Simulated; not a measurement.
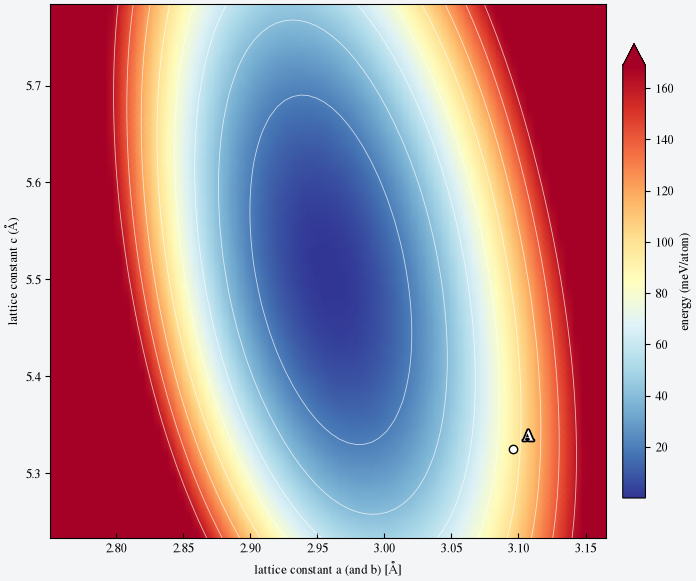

NbN (P6_3/mmc, No. 194; 4 atoms in the cell). 
- The energy is mapped over the lattice constants a and c of the conventional cell.
- Coordinates scanned: (1) lattice constant a (and b); (2) lattice constant c.
- Nothing is relaxed (symmetry fixes all fractional coordinates).
- The scan uses a 7 × 7 grid.
- Points are written as (first, second).
- Energies: meV/atom, counted from the lowest grid point.
- The calculation used DFT PBEsol, scalar-relativistic, plane waves, PAW. Settings: cutoff 520 eV, k-mesh 15×15×8 in the order of the run's cell vectors, gaussian smearing 0.15 eV, no spin polarisation.

The picture shows a smooth colour map with a few white contour lines, one colour for all values above the top of the scale, the point A. Between grid points the surface is interpolated.

> Which way does the force act at A, and how strong is it?

A, at (3.096 Å, 5.325 Å), is not a stationary point. The computed force is 1200 meV/atom for each Å towards smaller values of lattice constant a (and b) and 57 meV/atom for each Å towards larger values of lattice constant c.

PAW datasets: the set soft_1.

The run behind this (4 atoms in its input) took 7.6 min of wall time on 2 threads of Arm Neoverse N1. Launch command: `dft run input.yaml --threads 2 --pin off --max-ram 4096MiB --backend cpu --events-out ev --progress --plain --runs-dir out`. The host was shared with other jobs. The program was a development build.
